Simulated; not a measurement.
# Calculations on Ni2Ge

## 1. Relaxation

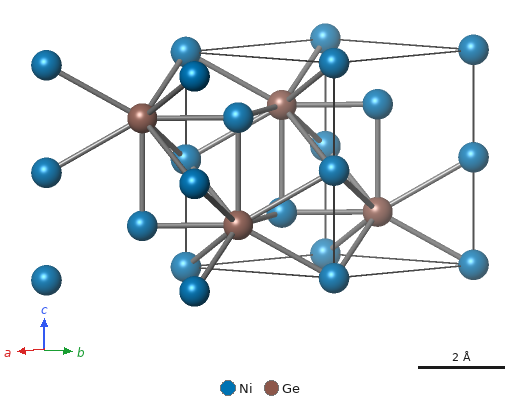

This is the input geometry for a relaxation of solid Ni2Ge (set up in P6_3/mmc). Style: ball-and-stick. Shown: the cell of the calculation, repeated 2 × 1 × 1 with one cell outlined, from a free direction.

Case: biaxial strain in the a-b plane of -2.0 %; c and atoms relaxed.

The calculation used DFT r2SCAN, scalar-relativistic, plane waves, PAW.

Input
```yaml
crystal:
  lattice:
    - [3.898577714, 0.0, 0.0]
    - [-1.949288857, 3.376267339, 0.0]
    - [0.0, 0.0, 5.09782405]
  atoms:
    - { symbol: Ni, position: [0.6666666667, 0.3333333333, 0.25] }
    - { symbol: Ni, position: [0.3333333333, 0.6666666667, 0.75] }
    - { symbol: Ni, position: [0.0, 0.0, 0.0] }
    - { symbol: Ni, position: [0.0, 0.0, 0.5] }
    - { symbol: Ge, position: [0.6666666667, 0.3333333333, 0.75] }
    - { symbol: Ge, position: [0.3333333333, 0.6666666667, 0.25] }
basis:
  ecutwfc: 500
kpoints:
  mp_grid: { grid: [12, 12, 8] }
hamiltonian:
  xc: r2scan
scf:
  occupations: { method: gaussian, width: 0.1 }
output:
  forces: true
  stress: true
  eigenvalues: true
relax:
  adjacent_minimum: "off"
  f_tol: 0.008
  max_steps: 40
  cell: { stress_tol: 0.015, fix: [a, b, gamma] }
```

Command:
```bash
dft run input.yaml --threads 1 --pin off --max-ram 2560MiB --backend cpu --events-out ev --progress --plain --runs-dir out
```

What does the optimiser find from here?

Answer. The energy falls by 0.2 meV per atom in 3 accepted moves (4 points after the start). All forces vanish by symmetry, so only the cell relaxes. Pressure: 7.12 GPa at the start and 6.22 GPa at the end. At 1 point the geometry stayed and the basis and grid were re-selected for the new cell (energy shift of 0.1 meV per atom at most each time). No atom moves by more than 0.005 Å relative to the cell. Cell: a = b unchanged at 3.899 Å, c 5.098 → 5.123 Å (+0.5 %). Volume +0.5 %. Some distances before and after: Ni1–Ge5 2.549 → 2.561 Å. The space group stays P6_3/mmc (No. 194). Cost: 4.6 min on 1 thread of Arm Neoverse V1, on a shared host, peak memory 0.76 GiB.

Limits of the set-up: an element that often carries a moment was run without spin polarisation.

## 2. Relaxation

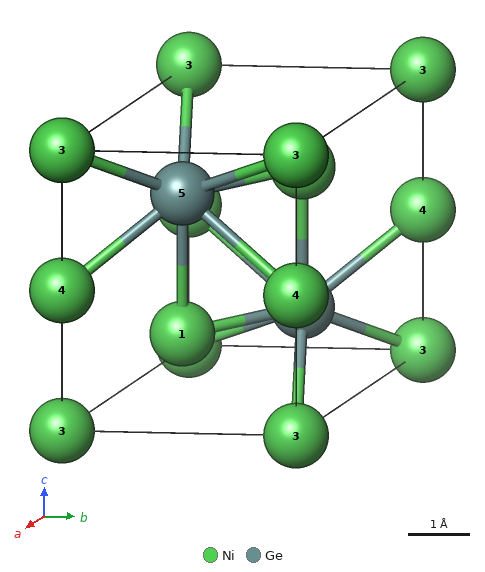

This is the input geometry for a relaxation of crystalline Ni2Ge (set up in P6_3/mmc). A ball-and-stick model of the cell of the calculation, seen from a free direction.

Case: biaxial strain in the a-b plane of -3.0 %; c and atoms relaxed.

All numbers below come from DFT r2SCAN, scalar-relativistic, plane waves, PAW.

The input:
```yaml
crystal:
  lattice:
    - [3.8587963088, 0.0, 0.0]
    - [-1.9293981544, 3.3418156314, 0.0]
    - [0.0, 0.0, 5.1280483032]
  atoms:
    - { symbol: Ni, position: [0.6666666667, 0.3333333333, 0.25] }
    - { symbol: Ni, position: [0.3333333333, 0.6666666667, 0.75] }
    - { symbol: Ni, position: [0.0, 0.0, 0.0] }
    - { symbol: Ni, position: [0.0, 0.0, 0.5] }
    - { symbol: Ge, position: [0.6666666667, 0.3333333333, 0.75] }
    - { symbol: Ge, position: [0.3333333333, 0.6666666667, 0.25] }
basis:
  ecutwfc: 500
kpoints:
  mp_grid: { grid: [12, 12, 8] }
hamiltonian:
  xc: r2scan
scf:
  occupations: { method: gaussian, width: 0.1 }
output:
  forces: true
  stress: true
  eigenvalues: true
  write_density: true
  write_potential: true
  elf: true
  volumetric_format: npy
relax:
  adjacent_minimum: "off"
  f_tol: 0.008
  max_steps: 40
  cell: { stress_tol: 0.015, fix: [a, b, gamma] }
```

Run as
```bash
dft run input.yaml --threads 1 --pin off --max-ram 2560MiB --backend cpu --events-out ev --progress --plain --runs-dir out
```

What does the optimiser find from here?

Answer. Over 4 accepted moves (6 points after the start) the energy falls by 4.5 meV per cell of the calculation. All forces vanish by symmetry, so only the cell relaxes. Pressure: 11.36 GPa at the start and 9.65 GPa at the end. The SCF was repeated twice at an unchanged geometry on a basis and grid sized afresh for the cell, which shifted the energy by 0.6 meV per cell of the calculation at most. No atom moves by more than 0.005 Å relative to the cell. Cell: a = b unchanged at 3.859 Å, c 5.128 → 5.174 Å (+0.9 %). Volume +0.9 %. Near-neighbour distances that change, for instance: Ni1–Ge5 2.564 → 2.587 Å, Ni3–Ge5 2.570 → 2.576 Å. The space group stays P6_3/mmc (No. 194).

After the run, drawn alike:

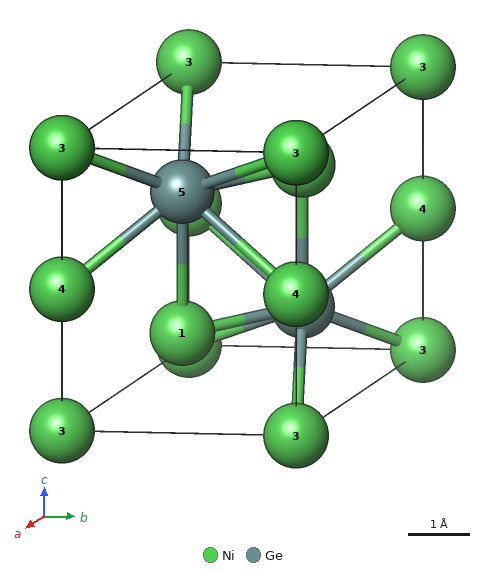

Limits of the set-up: an element that often carries a moment was run without spin polarisation.

## 3. Series

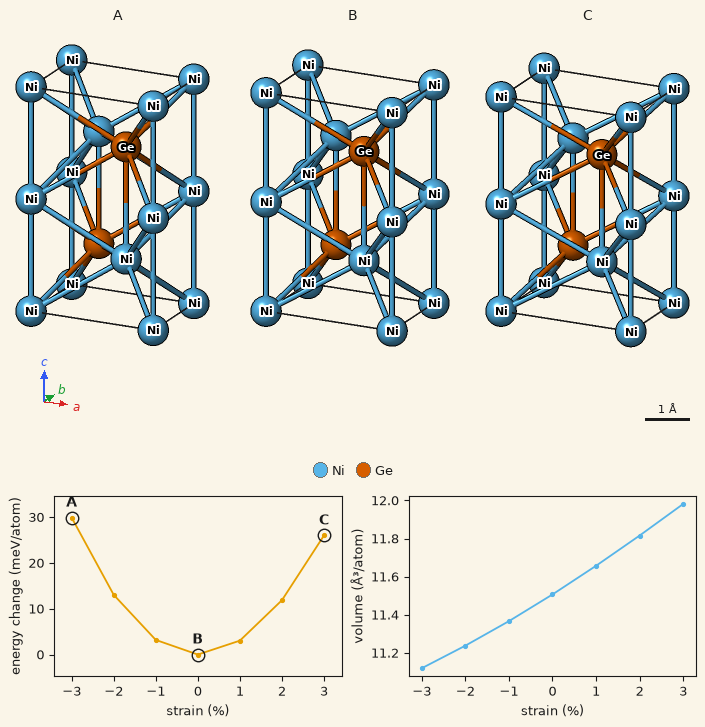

Members of a series of calculations on a crystal of Ni₂Ge (set up in P6_3/mmc), marked on the first curve. The picture is a ball-and-stick view of the cell of the calculation, seen slightly off an axis.

Theory: DFT r2SCAN, scalar-relativistic, plane waves, PAW. Settings: plane-wave cutoff 500 eV; k-point mesh 12 × 12 × 8; occupations gaussian; smearing width 0.1 eV; no spin polarisation.

Which kind of strain is it, and how does the structure respond?

Biaxial strain in the a–b plane, c and atoms relaxed. A (strain −3.0 %): energy change 29.9 meV/atom, volume 11.12 Å³ per atom. B (strain 0.0 %): energy change 0.0 meV/atom, volume 11.51 Å³ per atom. C (strain 3.0 %): energy change 26.0 meV/atom, volume 11.98 Å³ per atom. The rest compares A with C. The drawn cell changes as follows: a = b 3.859 → 4.097 Å (+6.2 %), c 5.174 → 4.944 Å (−4.4 %); the volume changes by +7.8 %. Some distances before and after: Ge–Ni 2.228 → 2.366 Å, Ge–Ni 2.579 → 2.472 to 2.669 Å, Ni–Ni 2.578 → 2.472 to 2.669 Å.

Limits of the set-up: an element that often carries a moment was run without spin polarisation.
